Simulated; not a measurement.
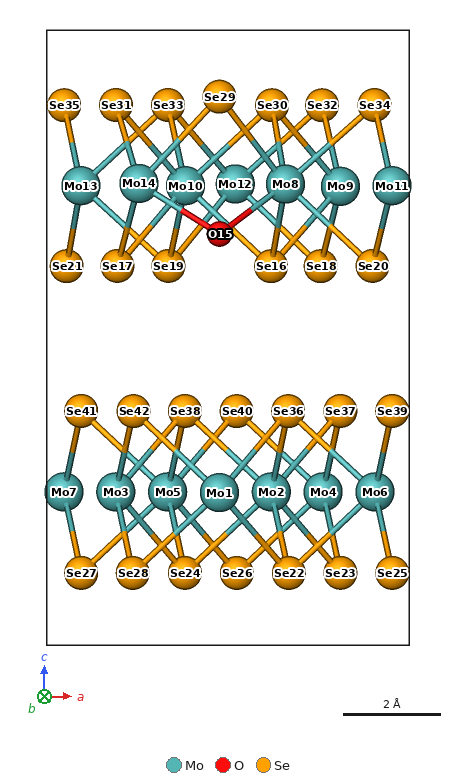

Figure 1. The starting structure (ball-and-stick view of the cell of the calculation, along the b axis; atoms are numbered from 1 in the order of the input). An atom can appear more than once, as a periodic image. Near neighbours in the periodic cell (some may lie outside the picture): Mo has 6 Se at 2.52 to 2.55 Å; Mo has 1 O at 2.05 to 2.07 Å and 5 Se at 2.52 to 2.56 Å; O has 3 Mo at 2.05 to 2.07 Å; Se has 3 Mo at 2.52 to 2.56 Å.

Mo14Se27O (charge +1): geometry relaxation (part 1 of 3)

Mo14Se27O (defect cell, 42 atoms in the cell, total charge +1), computed with DFT PBE+D3(BJ), scalar-relativistic, plane waves, PAW, spin-polarised.

The structure derives from an entry of the Crystallography Open Database. Figures and captions count atoms from 1; the log counts them from 0 in places.

### Log
```
Engine: dft, aarch64-unknown-linux-gnu
Pseudopotentials: kind: paw
Pseudopotential: Mo, paw, valence charge 14, recommended cutoff 420 eV (normal), Mo.paw
Pseudopotential: O, paw, valence charge 6, recommended cutoff 420 eV (normal), O.paw
Pseudopotential: Se, paw, valence charge 16, recommended cutoff 420 eV (normal), Se.paw
Functional definition: PBE
  parameter kappa = 0.804
  parameter beta = 0.06672455060314922
  exchange = pbe_x(kappa = kappa, mu = beta*pi^2/3)
  correlation = pbe_c(beta = beta)
Crystal: 42 atoms, lattice volume = 828.672 Å³
Basis set: ecut = 420 eV, 16273 PW (Γ), exchange–correlation on 120×120×180 points (8 copies of the dense FFT grid, shifted against one another)
Bands: 381, of which v1, the nominal top of the filled ones, is band 317 counted from 1 (316 counted from 0)
Symmetry: 1 space group operations
Space group: P1 (ITA 1), of the structure as read, at distance tolerance 9.4e-5 Å
Magnetic group: BNS 1.1 (UNI 1), of the structure as read, at distance tolerance 9.4e-5 Å
k-points: 8
Non-local potential: Mo, projectors of the file, l = 0: 3, l = 1: 2, l = 2: 2, l = 3: 1
Non-local potential: O, projectors of the file, l = 0: 2, l = 1: 2, l = 2: 1
Non-local potential: Se, projectors of the file, l = 0: 2, l = 1: 2, l = 2: 3, l = 3: 1
PAW form: soft (Blöchl's): semilocal exchange-correlation on the pseudo side does not see the compensation charge
PAW one-centre angular grid: Mo, 590 points (default); XC on 64 Gauss nodes
PAW one-centre angular grid: O, 110 points (default); XC on 64 Gauss nodes
PAW one-centre angular grid: Se, 590 points (default); XC on 64 Gauss nodes
Initial density: superposition of atomic densities (chi_scale 0.1, normalization cell, long waves kept (reshape's long-wave potential 0.48 eV rms))
Starting moments: Σ|m| = 1 μB on 4 of 42 sites
Initial wavefunctions: pseudopotential atomic-orbital guess
Functional: x = pbe(κ = 0.804, μ = 0.2195149727645171), c = pbe(β = 0.06672455060314922)
SCF iter   1: F=—  HF=-217690.650298 eV  |F-HF|=—  |Δ(HF+E_count)|=         —  Δρ=3.56e-2 (↑3.56e-2 ↓3.43e-2)  dr2=7.44e1  dr2_m=3.01e-2  M=0.500 μB ∫|m|=0.711 μB  β_m=0.30  ethr=3.10e-3  ⟨swp⟩=6.0  Hψ=20401  notcnv=0  defer=227
Mixer restart at iter 1: flushing history
preconditioner: auto → Kerker (q_TF=auto, 2.609 Å⁻¹)  [metal: Δε(μ)=0.004 eV  Ē_g=8.786 eV  σ=0.010 eV  W_gap=0.24  n_scr=262 (ndim 8)  ℏωp=20.4 eV  f_vac=0.022  D(μ)=30.18/eV (n_scr^D=238)]
spin=Collinear: Kerker preconditioning applied to the charge; magnetization (m = ρ↑ − ρ↓) channel mixes plain (no charge-response kernel on spin).
SCF iter   2: F=—  HF=-217681.578568 eV  |F-HF|=—  |Δ(HF+E_count)|=    9.07e0  Δρ=2.16e-2 (↑2.16e-2 ↓2.05e-2)  dr2=3.44e1  dr2_m=1.66e-2  M=0.500 μB ∫|m|=0.681 μB  β_m=0.49  ethr=3.10e-3  ⟨swp⟩=2.0  Hψ=9172  notcnv=0  defer=892
SCF iter   3: F=—  HF=-217676.204014 eV  |F-HF|=—  |Δ(HF+E_count)|=    5.37e0  Δρ=8.32e-3 (↑8.32e-3 ↓8.25e-3)  dr2=1.15e1  dr2_m=4.33e-3  M=0.500 μB ∫|m|=0.621 μB  β_m=0.73  ethr=3.10e-3  ⟨swp⟩=2.0  Hψ=8580  notcnv=0  defer=892
SCF iter   4: F=—  HF=-217675.732457 eV  |F-HF|=—  |Δ(HF+E_count)|=   4.72e-1  Δρ=3.94e-3 (↑3.50e-3 ↓3.94e-3)  dr2=2.55e0  dr2_m=9.56e-3  M=0.250 μB ∫|m|=0.379 μB  β_m=0.78  ethr=1.81e-3  ⟨swp⟩=2.5  Hψ=9176  notcnv=0  defer=920
SCF iter   5: F=—  HF=-217675.539946 eV  |F-HF|=—  |Δ(HF+E_count)|=   1.93e-1  Δρ=2.23e-3 (↑2.11e-3 ↓2.23e-3)  dr2=1.52e0  dr2_m=9.68e-4  M=0.250 μB ∫|m|=0.305 μB  β_m=0.77  ethr=4.03e-4  ⟨swp⟩=3.1  Hψ=10889  notcnv=0  defer=920
SCF iter   6: F=—  HF=-217675.338800 eV  |F-HF|=—  |Δ(HF+E_count)|=   2.01e-1  Δρ=1.60e-3 (↑1.60e-3 ↓1.60e-3)  dr2=4.82e-1  dr2_m=6.39e-4  M=0.248 μB ∫|m|=0.281 μB  β_m=0.89  ethr=2.40e-4  ⟨swp⟩=3.0  Hψ=6358  notcnv=0  defer=920
SCF iter   7: F=—  HF=-217675.365086 eV  |F-HF|=—  |Δ(HF+E_count)|=         —  Δρ=1.28e-3 (↑1.19e-3 ↓1.28e-3)  dr2=3.63e-1  dr2_m=2.90e-4  M=0.247 μB ∫|m|=0.272 μB  β_m=0.89  ethr=7.61e-5  ⟨swp⟩=4.4  Hψ=8300  notcnv=0  defer=850
SCF iter   8: F=—  HF=-217675.350690 eV  |F-HF|=—  |Δ(HF+E_count)|=   1.44e-2  Δρ=6.64e-4 (↑6.29e-4 ↓6.64e-4)  dr2=1.18e-1  dr2_m=1.17e-4  M=0.240 μB ∫|m|=0.264 μB  β_m=0.91  ethr=5.74e-5  ⟨swp⟩=5.5  Hψ=7307  notcnv=0  defer=858
SCF iter   9: F=—  HF=-217675.347091 eV  |F-HF|=—  |Δ(HF+E_count)|=   3.60e-3  Δρ=8.18e-4 (↑8.18e-4 ↓7.95e-4)  dr2=1.13e-1  dr2_m=3.44e-5  M=0.229 μB ∫|m|=0.251 μB  β_m=0.76  ethr=1.86e-5  ⟨swp⟩=3.5  Hψ=11456  notcnv=0  defer=864
SCF iter  10: F=—  HF=-217675.337684 eV  |F-HF|=—  |Δ(HF+E_count)|=   9.41e-3  Δρ=4.20e-4 (↑4.20e-4 ↓4.06e-4)  dr2=2.25e-2  dr2_m=2.10e-5  M=0.214 μB ∫|m|=0.235 μB  β_m=0.69  ethr=1.79e-5  ⟨swp⟩=3.7  Hψ=8304  notcnv=0  defer=864
SCF iter  11: F=—  HF=-217675.335192 eV  |F-HF|=—  |Δ(HF+E_count)|=   2.49e-3  Δρ=1.93e-4 (↑1.80e-4 ↓1.93e-4)  dr2=2.78e-3  dr2_m=1.31e-5  M=0.208 μB ∫|m|=0.227 μB  β_m=0.84  ethr=3.55e-6  ⟨swp⟩=2.8  Hψ=6434  notcnv=0  defer=864
SCF iter  12: F=—  HF=-217675.335522 eV  |F-HF|=—  |Δ(HF+E_count)|=   3.30e-4  Δρ=1.12e-4 (↑1.03e-4 ↓1.12e-4)  dr2=1.16e-3  dr2_m=7.25e-7  M=0.205 μB ∫|m|=0.222 μB  β_m=0.91  ethr=4.40e-7  ⟨swp⟩=2.0  Hψ=8184  notcnv=0  defer=864
SCF iter  13: F=—  HF=-217675.335680 eV  |F-HF|=—  |Δ(HF+E_count)|=   1.58e-4  Δρ=6.26e-5 (↑6.13e-5 ↓6.26e-5)  dr2=4.81e-4  dr2_m=3.81e-7  M=0.204 μB ∫|m|=0.219 μB  β_m=0.86  ethr=1.83e-7  ⟨swp⟩=2.0  Hψ=8442  notcnv=0  defer=864
SCF iter  14: F=—  HF=-217675.335666 eV  |F-HF|=—  |Δ(HF+E_count)|=   1.38e-5  Δρ=3.66e-5 (↑3.66e-5 ↓3.63e-5)  dr2=1.12e-4  dr2_m=1.16e-7  M=0.203 μB ∫|m|=0.219 μB  β_m=0.85  ethr=7.59e-8  ⟨swp⟩=2.0  Hψ=8230  notcnv=0  defer=864
SCF iter  15: F=—  HF=-217675.335686 eV  |F-HF|=—  |Δ(HF+E_count)|=   1.95e-5  Δρ=2.81e-5 (↑2.81e-5 ↓2.73e-5)  dr2=7.26e-5  dr2_m=3.09e-8  M=0.204 μB ∫|m|=0.219 μB  β_m=0.75  ethr=1.77e-8  ⟨swp⟩=2.0  Hψ=8608  notcnv=0  defer=864
SCF iter  16: F=—  HF=-217675.335688 eV  |F-HF|=—  |Δ(HF+E_count)|=   2.12e-6  Δρ=1.20e-5 (↑1.14e-5 ↓1.20e-5)  dr2=1.84e-5  dr2_m=9.80e-9  M=0.204 μB ∫|m|=0.219 μB  β_m=0.87  ethr=1.15e-8  ⟨swp⟩=2.0  Hψ=6507  notcnv=0  defer=864
SCF iter  17: F=-217675.335685 eV  HF=-217675.335690 eV  |F-HF|=4.70e-6  |Δ(HF+E_count)|=   2.24e-6  Δρ=8.25e-6 (↑8.25e-6 ↓8.08e-6)  dr2=7.51e-6  dr2_m=5.68e-9  M=0.205 μB ∫|m|=0.220 μB  ethr=2.47e-9  ⟨swp⟩=16.3  Hψ=53953  notcnv=0
SCF 1 converged in 17 iterations: F = -217675.335685 eV  dr2 = 7.51e-6
  greatest PAW one-centre occupation: 1.000 electrons in one spin orbital (limit 2), on the Se atom at site 28 (counted from 0), in its partial waves of l = 2
relax step   1: F+E_penalty+E_count = -217675.33568536 eV  Δ(F+E_penalty+E_count) = +0.000e0 eV  max|allowed force component| = 3.040e-1 eV/Å  Δτ_max = 0.0000 Å  (17 SCF iters, dr2 threshold 1.56e-5 eV, accepted)
Initial density: handed on by an earlier stage of this run
Starting moments: Σ|m| = 1 μB on 4 of 42 sites; this step starts from the density that it was given
Initial wavefunctions: those handed on with the density
iter 1 solved again at ethr=4.59e-6 eV; its pass at ethr=3.10e-3 eV (dr2=2.90e-2 eV) is discarded
SCF iter   1: F=—  HF=-217675.335769 eV  |F-HF|=—  |Δ(HF+E_count)|=         —  Δρ=1.02e-3 (↑1.02e-3 ↓9.64e-4)  dr2=2.93e-2  dr2_m=2.13e-4  M=0.204 μB ∫|m|=0.220 μB  β_m=0.65  ethr=4.59e-6  ⟨swp⟩=2.0  Hψ=15903  notcnv=0  defer=879
preconditioner: auto → Kerker (q_TF=auto, 2.212 Å⁻¹)  [metal: Δε(μ)=0.010 eV  Ē_g=8.323 eV  σ=0.010 eV  W_gap=0.42  n_scr=134 (ndim 8)  ℏωp=20.4 eV  f_vac=0.043  D(μ)=26.42/eV (n_scr^D=182)]
spin=Collinear: Kerker preconditioning applied to the charge; magnetization (m = ρ↑ − ρ↓) channel mixes plain (no charge-response kernel on spin).
SCF iter   2: F=—  HF=-217675.333429 eV  |F-HF|=—  |Δ(HF+E_count)|=   2.34e-3  Δρ=4.63e-4 (↑4.63e-4 ↓4.48e-4)  dr2=6.64e-3  dr2_m=3.74e-5  M=0.206 μB ∫|m|=0.221 μB  β_m=0.63  ethr=4.59e-6  ⟨swp⟩=2.0  Hψ=6355  notcnv=0  defer=879
SCF iter   3: F=—  HF=-217675.333220 eV  |F-HF|=—  |Δ(HF+E_count)|=   2.09e-4  Δρ=2.55e-4 (↑2.51e-4 ↓2.55e-4)  dr2=5.25e-3  dr2_m=5.01e-6  M=0.208 μB ∫|m|=0.223 μB  β_m=0.58  ethr=1.05e-6  ⟨swp⟩=2.0  Hψ=11261  notcnv=0  defer=879
SCF iter   4: F=—  HF=-217675.332819 eV  |F-HF|=—  |Δ(HF+E_count)|=   4.01e-4  Δρ=6.42e-5 (↑6.42e-5 ↓6.17e-5)  dr2=3.93e-4  dr2_m=1.88e-7  M=0.209 μB ∫|m|=0.225 μB  β_m=0.63  ethr=8.30e-7  ⟨swp⟩=1.9  Hψ=6211  notcnv=0  defer=879
SCF iter   5: F=—  HF=-217675.332812 eV  |F-HF|=—  |Δ(HF+E_count)|=   6.90e-6  Δρ=3.96e-5 (↑3.90e-5 ↓3.96e-5)  dr2=1.99e-4  dr2_m=1.24e-7  M=0.210 μB ∫|m|=0.225 μB  β_m=0.71  ethr=6.21e-8  ⟨swp⟩=2.0  Hψ=6240  notcnv=0  defer=879
SCF iter   6: F=—  HF=-217675.332802 eV  |F-HF|=—  |Δ(HF+E_count)|=   9.91e-6  Δρ=1.91e-5 (↑1.91e-5 ↓1.83e-5)  dr2=6.96e-5  dr2_m=2.37e-8  M=0.210 μB ∫|m|=0.227 μB  β_m=0.67  ethr=3.14e-8  ⟨swp⟩=2.0  Hψ=6514  notcnv=0  defer=879
SCF iter   7: F=—  HF=-217675.332797 eV  |F-HF|=—  |Δ(HF+E_count)|=   5.23e-6  Δρ=9.45e-6 (↑9.13e-6 ↓9.45e-6)  dr2=1.66e-5  dr2_m=1.13e-8  M=0.211 μB ∫|m|=0.227 μB  β_m=0.69  ethr=1.10e-8  ⟨swp⟩=2.0  Hψ=9779  notcnv=0  defer=879
SCF iter   8: F=—  HF=-217675.332797 eV  |F-HF|=—  |Δ(HF+E_count)|=   6.42e-8  Δρ=7.05e-6 (↑7.05e-6 ↓6.74e-6)  dr2=6.88e-6  dr2_m=1.73e-9  M=0.211 μB ∫|m|=0.227 μB  β_m=0.68  ethr=2.62e-9  ⟨swp⟩=2.0  Hψ=6820  notcnv=0  defer=879
SCF iter   9: F=—  HF=-217675.332797 eV  |F-HF|=—  |Δ(HF+E_count)|=   2.32e-7  Δρ=4.61e-6 (↑4.55e-6 ↓4.61e-6)  dr2=2.33e-6  dr2_m=2.09e-9  M=0.211 μB ∫|m|=0.227 μB  β_m=0.77  ethr=1.09e-9  ⟨swp⟩=2.0  Hψ=6406  notcnv=0  defer=879
SCF iter  10: F=—  HF=-217675.332798 eV  |F-HF|=—  |Δ(HF+E_count)|=   8.91e-7  Δρ=8.48e-6 (↑8.41e-6 ↓8.48e-6)  dr2=7.61e-6  dr2_m=7.65e-10  M=0.211 μB ∫|m|=0.227 μB  β_m=0.78  ethr=3.68e-10  ⟨swp⟩=2.0  Hψ=8333  notcnv=0  defer=879
SCF iter  11: F=-217675.332795 eV  HF=-217675.332798 eV  |F-HF|=2.56e-6  |Δ(HF+E_count)|=   4.29e-7  Δρ=4.95e-6 (↑4.92e-6 ↓4.95e-6)  dr2=2.70e-6  dr2_m=1.45e-10  M=0.211 μB ∫|m|=0.227 μB  ethr=3.68e-10  ⟨swp⟩=12.8  Hψ=45861  notcnv=0
SCF 2 converged in 11 iterations: F = -217675.332795 eV  dr2 = 2.70e-6
  greatest PAW one-centre occupation: 1.000 electrons in one spin orbital (limit 2), on the Se atom at site 29 (counted from 0), in its partial waves of l = 2
relax step   2: F+E_penalty+E_count = -217675.33279517 eV  Δ(F+E_penalty+E_count) = +2.890e-3 eV  max|allowed force component| = 2.416e-1 eV/Å  Δτ_max = 0.0350 Å  (11 SCF iters, dr2 threshold 5.78e-6 eV, rejected (line search))
SCF iter   1: F=—  HF=-217675.345927 eV  |F-HF|=—  |Δ(HF+E_count)|=         —  Δρ=7.67e-4 (↑7.67e-4 ↓7.38e-4)  dr2=1.86e-2  dr2_m=9.56e-5  M=0.211 μB ∫|m|=0.228 μB  β_m=0.65  ethr=2.83e-5  ⟨swp⟩=3.0  Hψ=9494  notcnv=0  defer=864
preconditioner: auto → Resta (q_TF=auto, 2.609 Å⁻¹)  ε∞=7.0  [insulator: Δε(μ)=0.012 eV  Ē_g=8.316 eV  σ=0.010 eV  W_gap=0.50  n_scr=262 (ndim 8)  ℏωp=20.4 eV  f_vac=0.043  D(μ)=25.83/eV (n_scr^D=182)  ε∞_Penn≈7.0]
spin=Collinear: Resta preconditioning applied to the charge; magnetization (m = ρ↑ − ρ↓) channel mixes plain (no charge-response kernel on spin).
SCF iter   2: F=—  HF=-217675.344773 eV  |F-HF|=—  |Δ(HF+E_count)|=   1.15e-3  Δρ=3.63e-4 (↑3.63e-4 ↓3.54e-4)  dr2=5.40e-3  dr2_m=1.74e-5  M=0.211 μB ∫|m|=0.227 μB  β_m=0.55  ethr=2.94e-6  ⟨swp⟩=2.0  Hψ=7183  notcnv=0  defer=864
SCF iter   3: F=—  HF=-217675.344516 eV  |F-HF|=—  |Δ(HF+E_count)|=   2.57e-4  Δρ=2.30e-4 (↑2.29e-4 ↓2.30e-4)  dr2=2.77e-3  dr2_m=5.25e-6  M=0.210 μB ∫|m|=0.226 μB  β_m=0.54  ethr=8.54e-7  ⟨swp⟩=2.0  Hψ=8564  notcnv=0  defer=864
SCF iter   4: F=—  HF=-217675.344350 eV  |F-HF|=—  |Δ(HF+E_count)|=   1.66e-4  Δρ=8.89e-5 (↑8.89e-5 ↓8.89e-5)  dr2=5.48e-4  dr2_m=1.90e-7  M=0.210 μB ∫|m|=0.226 μB  β_m=0.48  ethr=4.37e-7  ⟨swp⟩=2.0  Hψ=6605  notcnv=0  defer=864
SCF iter   5: F=—  HF=-217675.344326 eV  |F-HF|=—  |Δ(HF+E_count)|=   2.40e-5  Δρ=3.07e-5 (↑3.07e-5 ↓3.04e-5)  dr2=3.94e-5  dr2_m=4.28e-8  M=0.210 μB ∫|m|=0.226 μB  β_m=0.63  ethr=8.66e-8  ⟨swp⟩=1.5  Hψ=6106  notcnv=0  defer=864
SCF iter   6: F=—  HF=-217675.344337 eV  |F-HF|=—  |Δ(HF+E_count)|=   1.09e-5  Δρ=1.76e-5 (↑1.75e-5 ↓1.76e-5)  dr2=2.23e-5  dr2_m=1.88e-8  M=0.210 μB ∫|m|=0.226 μB  β_m=0.72  ethr=6.23e-9  ⟨swp⟩=2.0  Hψ=8682  notcnv=0  defer=864
SCF iter   7: F=—  HF=-217675.344339 eV  |F-HF|=—  |Δ(HF+E_count)|=   2.34e-6  Δρ=8.01e-6 (↑7.46e-6 ↓8.01e-6)  dr2=5.71e-6  dr2_m=5.04e-9  M=0.210 μB ∫|m|=0.225 μB  β_m=0.73  ethr=3.52e-9  ⟨swp⟩=2.0  Hψ=8676  notcnv=0  defer=864
SCF iter   8: F=—  HF=-217675.344340 eV  |F-HF|=—  |Δ(HF+E_count)|=   5.37e-8  Δρ=5.65e-6 (↑5.54e-6 ↓5.65e-6)  dr2=2.82e-6  dr2_m=7.55e-10  M=0.210 μB ∫|m|=0.225 μB  β_m=0.69  ethr=9.03e-10  ⟨swp⟩=2.0  Hψ=7656  notcnv=0  defer=864
SCF iter   9: F=—  HF=-217675.344340 eV  |F-HF|=—  |Δ(HF+E_count)|=   1.21e-7  Δρ=2.76e-6 (↑2.73e-6 ↓2.76e-6)  dr2=7.17e-7  dr2_m=2.37e-10  M=0.210 μB ∫|m|=0.225 μB  β_m=0.69  ethr=4.45e-10  ⟨swp⟩=2.0  Hψ=7285  notcnv=0  defer=864
SCF iter  10: F=—  HF=-217675.344340 eV  |F-HF|=—  |Δ(HF+E_count)|=   1.82e-7  Δρ=2.27e-6 (↑2.27e-6 ↓2.22e-6)  dr2=5.40e-7  dr2_m=1.51e-10  M=0.210 μB ∫|m|=0.225 μB  β_m=0.64  ethr=1.13e-10  ⟨swp⟩=2.0  Hψ=7596  notcnv=0  defer=864
SCF iter  11: F=—  HF=-217675.344340 eV  |F-HF|=—  |Δ(HF+E_count)|=   5.97e-8  Δρ=1.01e-6 (↑9.93e-7 ↓1.01e-6)  dr2=1.00e-7  dr2_m=8.53e-11  M=0.210 μB ∫|m|=0.225 μB  β_m=0.71  ethr=8.52e-11  ⟨swp⟩=2.0  Hψ=6956  notcnv=0  defer=864
SCF iter  12: F=—  HF=-217675.344340 eV  |F-HF|=—  |Δ(HF+E_count)|=   4.35e-8  Δρ=8.20e-7 (↑7.97e-7 ↓8.20e-7)  dr2=7.16e-8  dr2_m=3.69e-11  M=0.210 μB ∫|m|=0.225 μB  β_m=0.69  ethr=1.58e-11  ⟨swp⟩=2.0  Hψ=10364  notcnv=0  defer=864
SCF iter  13: F=—  HF=-217675.344340 eV  |F-HF|=—  |Δ(HF+E_count)|=   1.67e-8  Δρ=1.07e-6 (↑1.06e-6 ↓1.07e-6)  dr2=1.17e-7  dr2_m=3.24e-11  M=0.210 μB ∫|m|=0.225 μB  β_m=0.56  ethr=1.13e-11  ⟨swp⟩=2.0  Hψ=8492  notcnv=0  defer=864
SCF iter  14: F=-217675.344340 eV  HF=-217675.344340 eV  |F-HF|=3.45e-8  |Δ(HF+E_count)|=   4.92e-9  Δρ=6.62e-7 (↑6.62e-7 ↓6.58e-7)  dr2=4.39e-8  dr2_m=2.63e-11  M=0.210 μB ∫|m|=0.225 μB  ethr=1.13e-11  ⟨swp⟩=11.0  Hψ=38590  notcnv=0
SCF 3 converged in 14 iterations: F = -217675.344340 eV  dr2 = 4.39e-8
  greatest PAW one-centre occupation: 1.000 electrons in one spin orbital (limit 2), on the Se atom at site 21 (counted from 0), in its partial waves of l = 2
relax step   3: F+E_penalty+E_count = -217675.34433993 eV  Δ(F+E_penalty+E_count) = -8.655e-3 eV  max|allowed force component| = 5.762e-2 eV/Å  Δτ_max = 0.0150 Å  (14 SCF iters, accepted)
SCF iter   1: F=—  HF=-217675.344043 eV  |F-HF|=—  |Δ(HF+E_count)|=         —  Δρ=6.84e-5 (↑6.84e-5 ↓6.44e-5)  dr2=1.95e-4  dr2_m=1.75e-6  M=0.210 μB ∫|m|=0.225 μB  β_m=0.65  ethr=1.74e-7  ⟨swp⟩=2.0  Hψ=10000  notcnv=0  defer=843
preconditioner: auto → Resta (q_TF=auto, 2.609 Å⁻¹)  ε∞=7.0  [insulator: Δε(μ)=0.013 eV  Ē_g=8.315 eV  σ=0.010 eV  W_gap=0.53  n_scr=262 (ndim 8)  ℏωp=20.4 eV  f_vac=0.043  D(μ)=26.09/eV (n_scr^D=182)  ε∞_Penn≈7.0]
spin=Collinear: Resta preconditioning applied to the charge; magnetization (m = ρ↑ − ρ↓) channel mixes plain (no charge-response kernel on spin).
SCF iter   2: F=—  HF=-217675.344545 eV  |F-HF|=—  |Δ(HF+E_count)|=   5.01e-4  Δρ=2.99e-5 (↑2.99e-5 ↓2.94e-5)  dr2=3.93e-5  dr2_m=3.28e-7  M=0.210 μB ∫|m|=0.225 μB  β_m=0.54  ethr=3.09e-8  ⟨swp⟩=2.0  Hψ=8820  notcnv=0  defer=842
SCF iter   3: F=—  HF=-217675.344547 eV  |F-HF|=—  |Δ(HF+E_count)|=   2.04e-6  Δρ=1.87e-5 (↑1.87e-5 ↓1.87e-5)  dr2=1.51e-5  dr2_m=1.08e-7  M=0.210 μB ∫|m|=0.225 μB  β_m=0.56  ethr=6.21e-9  ⟨swp⟩=2.0  Hψ=8106  notcnv=0  defer=843
SCF iter   4: F=—  HF=-217675.344550 eV  |F-HF|=—  |Δ(HF+E_count)|=   3.25e-6  Δρ=9.75e-6 (↑9.52e-6 ↓9.75e-6)  dr2=6.86e-6  dr2_m=1.02e-8  M=0.210 μB ∫|m|=0.225 μB  β_m=0.51  ethr=2.39e-9  ⟨swp⟩=2.0  Hψ=8104  notcnv=0  defer=846
SCF iter   5: F=—  HF=-217675.344551 eV  |F-HF|=—  |Δ(HF+E_count)|=   6.19e-7  Δρ=4.43e-6 (↑4.21e-6 ↓4.43e-6)  dr2=1.33e-6  dr2_m=3.19e-9  M=0.210 μB ∫|m|=0.225 μB  β_m=0.76  ethr=1.08e-9  ⟨swp⟩=1.5  Hψ=6104  notcnv=0  defer=845
SCF iter   6: F=—  HF=-217675.344551 eV  |F-HF|=—  |Δ(HF+E_count)|=   8.16e-7  Δρ=2.95e-6 (↑2.95e-6 ↓2.86e-6)  dr2=7.20e-7  dr2_m=2.81e-10  M=0.210 μB ∫|m|=0.225 μB  β_m=0.68  ethr=2.11e-10  ⟨swp⟩=2.0  Hψ=11159  notcnv=0  defer=846
SCF iter   7: F=—  HF=-217675.344551 eV  |F-HF|=—  |Δ(HF+E_count)|=   1.12e-7  Δρ=1.66e-6 (↑1.64e-6 ↓1.66e-6)  dr2=2.10e-7  dr2_m=1.38e-10  M=0.210 μB ∫|m|=0.225 μB  β_m=0.64  ethr=1.14e-10  ⟨swp⟩=2.0  Hψ=7934  notcnv=0  defer=846
SCF iter   8: F=—  HF=-217675.344551 eV  |F-HF|=—  |Δ(HF+E_count)|=   1.18e-8  Δρ=8.29e-7 (↑8.02e-7 ↓8.29e-7)  dr2=4.53e-8  dr2_m=3.53e-11  M=0.210 μB ∫|m|=0.226 μB  β_m=0.57  ethr=3.32e-11  ⟨swp⟩=2.0  Hψ=6366  notcnv=0  defer=846
SCF iter   9: F=—  HF=-217675.344551 eV  |F-HF|=—  |Δ(HF+E_count)|=   7.48e-9  Δρ=3.21e-7 (↑3.13e-7 ↓3.21e-7)  dr2=6.69e-9  dr2_m=1.76e-11  M=0.210 μB ∫|m|=0.226 μB  β_m=0.59  ethr=7.16e-12  ⟨swp⟩=2.0  Hψ=6290  notcnv=0  defer=846
SCF iter  10: F=—  HF=-217675.344551 eV  |F-HF|=—  |Δ(HF+E_count)|=   2.87e-8  Δρ=1.11e-6 (↑1.10e-6 ↓1.11e-6)  dr2=1.31e-7  dr2_m=1.73e-11  M=0.210 μB ∫|m|=0.226 μB  β_m=0.74  ethr=1.06e-12  ⟨swp⟩=2.0  Hψ=11150  notcnv=0  defer=846
SCF iter  11: F=-217675.344551 eV  HF=-217675.344551 eV  |F-HF|=1.66e-8  |Δ(HF+E_count)|=   1.02e-8  Δρ=4.05e-7 (↑4.02e-7 ↓4.05e-7)  dr2=1.78e-8  dr2_m=4.79e-12  M=0.210 μB ∫|m|=0.226 μB  ethr=1.06e-12  ⟨swp⟩=8.0  Hψ=34563  notcnv=0
SCF 4 converged in 11 iterations: F = -217675.344551 eV  dr2 = 1.78e-8
relax step   4: F+E_penalty+E_count = -217675.34455121 eV  Δ(F+E_penalty+E_count) = -2.113e-4 eV  max|allowed force component| = 1.945e-3 eV/Å  Δτ_max = 0.0027 Å  (11 SCF iters, accepted)
```

Run time: the PBE+D3(BJ) relaxation behind this (42 atoms in its input) took 9.1 min on 8 threads of Arm Neoverse V1, with a peak memory of 11 GiB. Command: `dft run input.yaml --threads 8 --pin off --max-ram 22528MiB --backend cpu --events-out ev --progress --plain --runs-dir out`. The host was shared with other jobs. The program was a development build.
